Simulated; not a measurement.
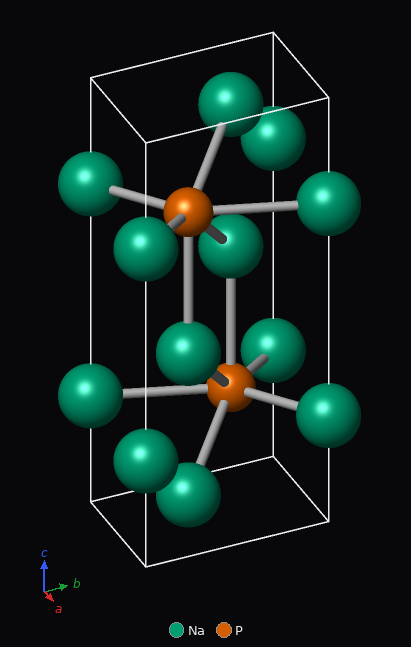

Ball-and-stick drawing of the structure, looking slightly off an axis. The box is the conventional unit cell; atoms on or close to its faces, edges and corners are drawn wherever they repeat.

### What is the chemical formula?

Na3P. The cell holds 6 Na, 2 P, counting shared atoms by their share.

### State the lattice type.

Primitive hexagonal.

### What space-group symmetry does the structure have?

P6_3/mmc (No. 194), with Na on 2b, Na on 4f and P on 2c.

### How far does the bonding extend?

The bonds build a three-dimensional framework.

Its origin is a structure as deposited in the Crystallography Open Database. Earlier steps of the study may have refined or changed the cell and positions. The program was used for an electronic-structure calculation on it.

Time and hardware: a run of the PBE single point behind this (8 atoms in its input) needed 1.3 s of wall time on 4 threads of Arm Neoverse V2, with a peak memory of 0.5 GiB. The host was shared, so the time is rough. The program was a development build.
